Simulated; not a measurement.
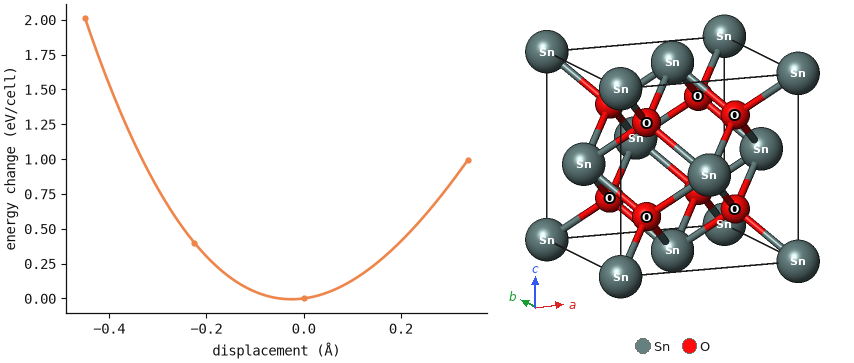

Plotted: energy change against displacement for SnO₂, space group Fm-3m (No. 225). The cell is drawn beside the plot.

Starting cell:
```yaml
crystal:
  lattice:
    - [5.14330, 0.00000, 0.00000]
    - [0.00000, -5.14330, 0.00000]
    - [0.00000, 0.00000, -5.14330]
  atoms:
    - { symbol: Sn, position: [0.00000, 0.00000, 0.00000] }
    - { symbol: Sn, position: [0.50000, 0.50000, 0.00000] }
    - { symbol: Sn, position: [0.50000, 0.00000, 0.50000] }
    - { symbol: Sn, position: [0.00000, 0.50000, 0.50000] }
    - { symbol: O, position: [0.25000, 0.25000, 0.25000] }
    - { symbol: O, position: [0.75000, 0.75000, 0.25000] }
    - { symbol: O, position: [0.75000, 0.25000, 0.75000] }
    - { symbol: O, position: [0.25000, 0.75000, 0.75000] }
    - { symbol: O, position: [0.75000, 0.75000, 0.75000] }
    - { symbol: O, position: [0.25000, 0.25000, 0.75000] }
    - { symbol: O, position: [0.25000, 0.75000, 0.25000] }
    - { symbol: O, position: [0.75000, 0.25000, 0.25000] }
```

Method: one atom of a crystal moved along a line, all else fixed, by plane-wave density functional theory with PAW datasets, free energies less that of the undisturbed cell, pressure positive in compression; scalar-relativistic. Level: PBE, no spin polarisation.

```csv
setting,value
wave cutoff,420 eV
k mesh,10×10×10
occupations,Gaussian
smearing width,0.15 eV
k shift,"(0, 0, 0) (mesh steps)"
start,relaxed
moved atom,1
direction,"(0.5774, -0.5774, -0.5774) (Cartesian unit vector)"
```

From this curve and the settings, what does the calculation give for the force along the direction (sum over moved atoms) and pressure at the same points?

The force along the direction (sum over moved atoms) falls from 11.6 eV/Å at displacement −0.4500 Å to −6.9 eV/Å at 0.3375 Å, and changes sign near 0.00 Å. The pressure goes from 7.313 GPa at displacement −0.4500 Å to 3.830 GPa at 0.3375 Å, not monotonically, with a low of −0.001 GPa at 0.0000 Å.

```csv
displacement (Å),force along the direction (sum over moved atoms) (eV/Å),pressure (GPa)
-0.4500,11.6,7.313
-0.2250,3.8,1.624
0.0000,0.0,-0.001
0.3375,-6.9,3.830
```

Time and hardware: 4 of the runs behind this (PBE single point; inputs of 12 atoms) took 26 s to 2 min of wall time each, on one thread of Intel Xeon Platinum 8259CL (Skylake/Cascade Lake). Launch command: `dft run input.yaml --threads 1 --pin off --max-ram 2560MiB --backend cpu --events-out ev --progress --plain --runs-dir out`. The hosts were shared with other jobs. The program was a development build.
